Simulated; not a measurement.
**BP: density, localisation and related maps**

The calculation's input:

```
crystal:
  lattice:
    - [0.0, 2.2226808807, 2.2226808807]
    - [2.2226808807, 0.0, 2.2226808807]
    - [2.2226808807, 2.2226808807, 0.0]
  atoms:
    - { symbol: P, position: [0.75, 0.75, 0.75] }
    - { symbol: B, position: [0.0, 0.0, 0.0] }
hamiltonian:
  xc: revpbe0
  pseudopotentials: { kind: paw }
kpoints:
  mp_grid: { grid: [5, 5, 5] }
scf:
  occupations: { method: fermi_dirac, width: 0.05 }
output:
  forces: true
  stress: true
  eigenvalues: true
  write_density: true
  write_potential: true
  elf: true
  volumetric_format: npy
```

Command:

```sh
dft run input.yaml --threads 2 --pin off --max-ram 5632MiB --backend cpu --events-out ev --progress --plain --runs-dir out
```

Below, planes, directions and counts refer to the conventional cell (a = 4.45 Å, b = 4.45 Å, c = 4.45 Å, α = 90.00°, β = 90.00°, γ = 90.00°).

Space group F-43m; computed pressure about 12 GPa in this cell.

The calculation used Kohn-Sham DFT of a periodic cell, revPBE0, built-in PAW.

The density is the valence pseudo-density of a PAW calculation; it isn't the true density close to the nuclei.

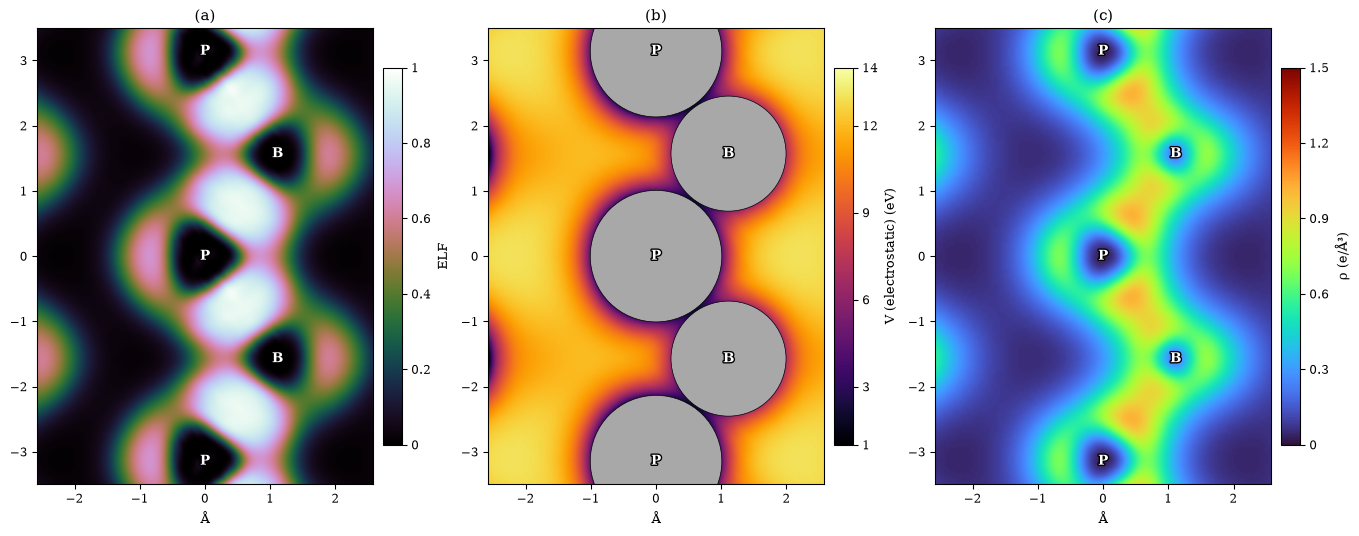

Figure 1. (a) electron localisation function; (b) electrostatic potential energy of an electron; (c) valence pseudo-density on the (011) plane of the conventional cell. Grey discs cover the atomic cores in the potential map.

**What do the fields say about this system?**

The plane passes through P and B nuclei. B–P (1.92 Å): the density is about 0.97 e/Å³ at the midpoint; the ELF peaks at about 1 between the atoms: a covalent bond. Between the atoms the lowest density in this plane is 0.04 e/Å³. Outside the cores the potential energy rises away from the atoms and is highest about 1.9 Å from the nearest atoms; its zero is arbitrary.

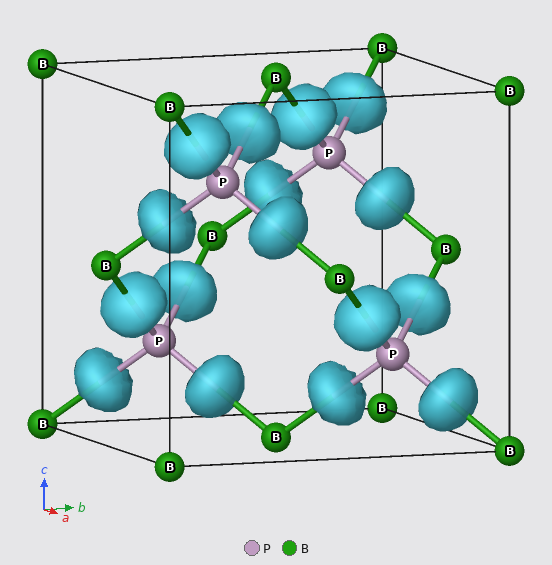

Figure 2. Isosurface of the electron localisation function at 0.9 (cyan), seen slightly off an axis. Only the valence region is drawn (cores and ρ < 0.01 e/Å³ removed). Sticks mark near contacts.

**Describe the localisation domains.**

At this value the surface marks out 16 regions between bonded B–P atoms (shared pairs), counted in one cell of 8 atoms. Regions shared between cells count once.

**Does the calculation make it a metal, or give it a gap?**

It is gapped, with a Kohn–Sham gap of 2.6 eV on the k-point mesh (the band edges may lie off the mesh, which would make the gap smaller).

The revPBE0 single point behind this (2 atoms in its input) took 3.3 s (wall time) on 2 threads of Arm Neoverse V2, with a peak memory of 0.49 GiB. The host was shared, and the program was a development build.
